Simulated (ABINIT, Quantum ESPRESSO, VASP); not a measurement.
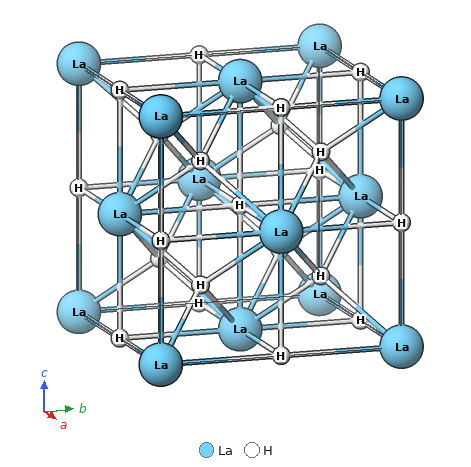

LaH₃, D0₃ (BiF₃ or Fe₃Al type), space group Fm-3m (No. 225), a = 5.573 Å, b = 5.573 Å, c = 5.573 Å, α = 90.00°, β = 90.00°, γ = 90.00° (10.82 Å³/atom). Crystal structure, ball-and-stick style, seen slightly off an axis. One conventional unit cell is outlined, and atoms on its boundary appear in each equivalent place. The cell is a structure listed in the Materials Project. It needn't be the stable form of this composition.

The cell was scaled uniformly, at fixed shape and fractional positions, in three programs or potential sets. Alike in all runs: functional PBE; k mesh 8 × 8 × 8 on the run's cell of 4 atoms; occupations fermi-dirac, width 0.05 eV; no spin polarisation; no spin-orbit coupling.

Energies from Quantum ESPRESSO (SSSP 1.3 efficiency):

| volume (Å³/atom) | E − E(lowest point) (meV/atom) |
| --- | --- |
| 10.169 | 10.67 |
| 10.385 | 4.61 |
| 10.601 | 1.13 |
| 10.818 | 0.00 |
| 11.034 | 1.00 |
| 11.250 | 3.93 |
| 11.467 | 8.62 |

Fit a third-order Birch-Murnaghan equation of state to these points.

Answer. V0 = 10.82 Å³/atom (a0 = 5.574 Å), B0 = 78.7 GPa and B0′ = 3.8. V0 lies 0.0 % above the volume of the cell as given.

The same fit in all programs:

| program | V0 (Å³/atom) | a0 (Å) | B0 (GPa) | B0′ |
| --- | --- | --- | --- | --- |
| Quantum ESPRESSO (SSSP 1.3 efficiency) | 10.82 | 5.574 | 78.7 | 3.8 |
| ABINIT (JTH PAW PBE v2.0) | 10.83 | 5.576 | 78.9 | 3.8 |
| VASP (PBE potentials, release 64 La, H) | ? | ? | ? | ? |

What does VASP (PBE potentials, release 64 La, H) give?

Answer. V0 = 10.78 Å³/atom, a0 = 5.566 Å, B0 = 78.8 GPa and B0′ = 3.9. The other rows span 10.82 to 10.83 Å³/atom and 78.7 to 78.9 GPa.

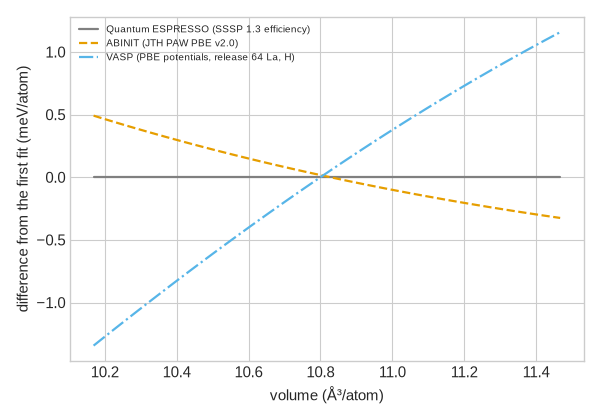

Each fitted curve, counted from its own minimum, less that of Quantum ESPRESSO (SSSP 1.3 efficiency). With one functional throughout, the spread comes from potentials, basis sets and numerical settings; B0′ is uncertain by a few tenths over so narrow a range.

Wall time of the runs with 4 atoms in the input: PBE equation of state in Quantum ESPRESSO, 9.2 min on one thread of Arm Neoverse V1. The hosts were shared with other jobs. The version of Quantum ESPRESSO was 7.5.
